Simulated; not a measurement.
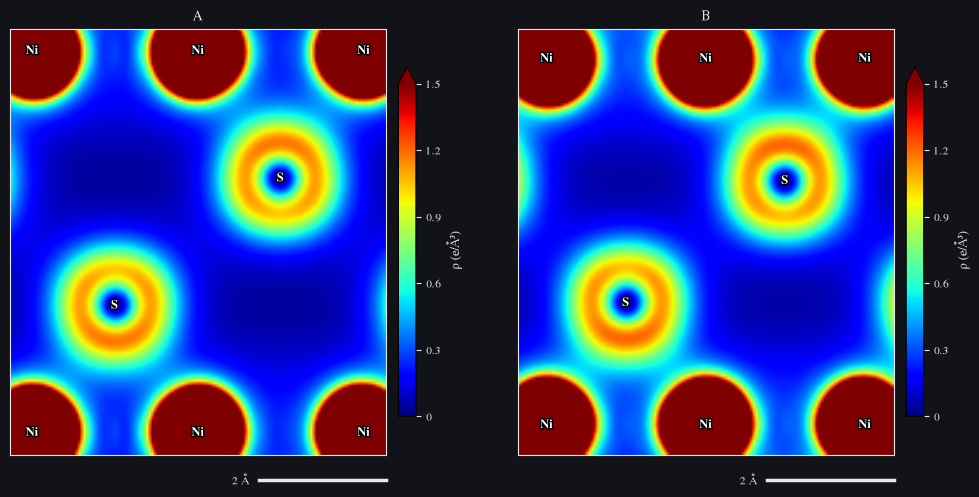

NiS. The valence pseudo-density of two cells that differ in size, on the (110) plane of each (indices in the axes of the calculation cell), at one length scale and on one colour scale; one has 12.2 and the other 13.8 Å³ an atom.

Computed with DFT PBE, scalar-relativistic, plane waves, PAW.

Core electrons are frozen (PAW), and the valence fields are smoothed inside the atomic spheres.

Which is the denser cell? Describe the effect of the change.

Panel B is the smaller cell, by 12 % in volume. From the larger cell to the smaller, Ni–S goes from 2.40 to 2.30 Å, and the density at its midpoint from 0.45 to 0.54 e/Å³; the pressure goes from −3.7 to 16 GPa.

Run times: of two timed runs behind this (PBE fixed-volume relaxation), the shorter needed 23 s of wall time and the longer 32 s, on one thread of Arm Neoverse V1. Shared hosts; development build.
